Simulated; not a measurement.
Read the following structure.

```cif
data_structure
_symmetry_space_group_name_H-M 'P 1'
_symmetry_Int_Tables_number 1
_cell_length_a 3.0547
_cell_length_b 3.0547
_cell_length_c 15.7182
_cell_angle_alpha 90.000
_cell_angle_beta 90.000
_cell_angle_gamma 120.000
_cell_volume 127.02
loop_
_atom_site_label
_atom_site_type_symbol
_atom_site_fract_x
_atom_site_fract_y
_atom_site_fract_z
_atom_site_occupancy
Ti1 Ti 0.66667 0.33333 0.80006 1
Ti2 Ti 0.33333 0.66667 0.36368 1
Ti3 Ti 0.33333 0.66667 0.65439 1
Ti4 Ti 0.66667 0.33333 0.21801 1
Al1 Al 0.66667 0.33333 0.50904 1
Al2 Al 0.33333 0.66667 0.07266 1
C1 C 0.00000 0.00000 0.72723 1
C2 C 0.00000 0.00000 0.29085 1
```

What crystal do these data define?

The formula is Ti₂AlC. The lattice is primitive hexagonal and the space group P3m1 (No. 156). Content of the cell: 4 Ti, 2 Al, 2 C (Z = 2). Coordination numbers (contacts within bonding distance): Ti 6 to 9 (mean 8.2), Al 9 to 12 (mean 10.5) and C 6. Some metal-metal contacts may not be counted.

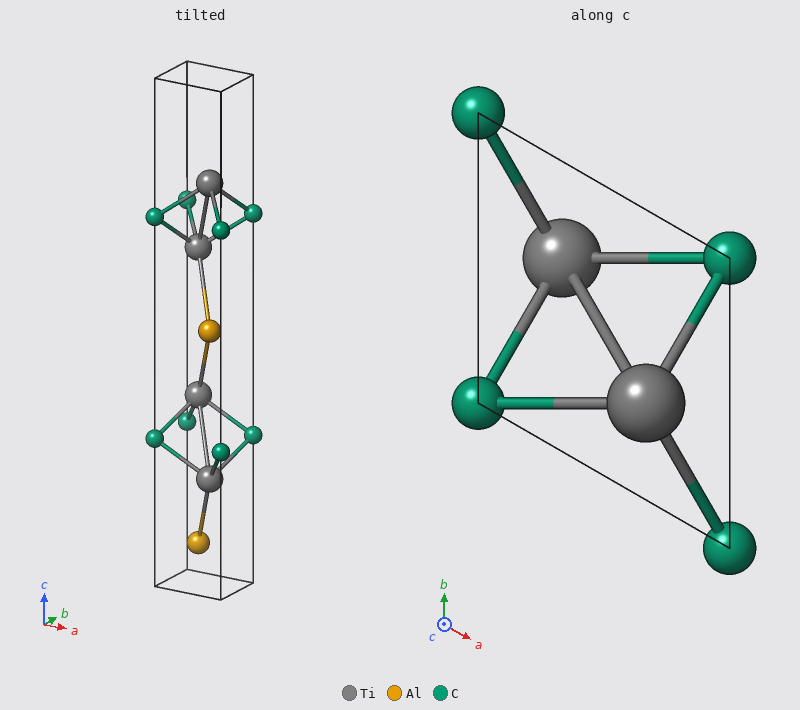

The structure above is drawn in ball-and-stick style and viewed slightly off an axis and along the c axis. The edges of the conventional unit cell are marked.

The structure was taken from a structure listed in the Materials Project. The crystal was then opened or pressed together across a cut. It was run through an electronic-structure code as a DFT input.

Time and hardware: the r2SCAN single point behind this (8 atoms in its input) took 31 s of wall time on 2 threads of Intel Xeon Platinum 8259CL (Skylake/Cascade Lake), with a peak memory of 0.82 GiB. The command was `dft run input.yaml --threads 2 --pin off --max-ram 5120MiB --backend cpu --events-out ev --progress --plain --runs-dir out`. The host was shared, and the program was a development build.
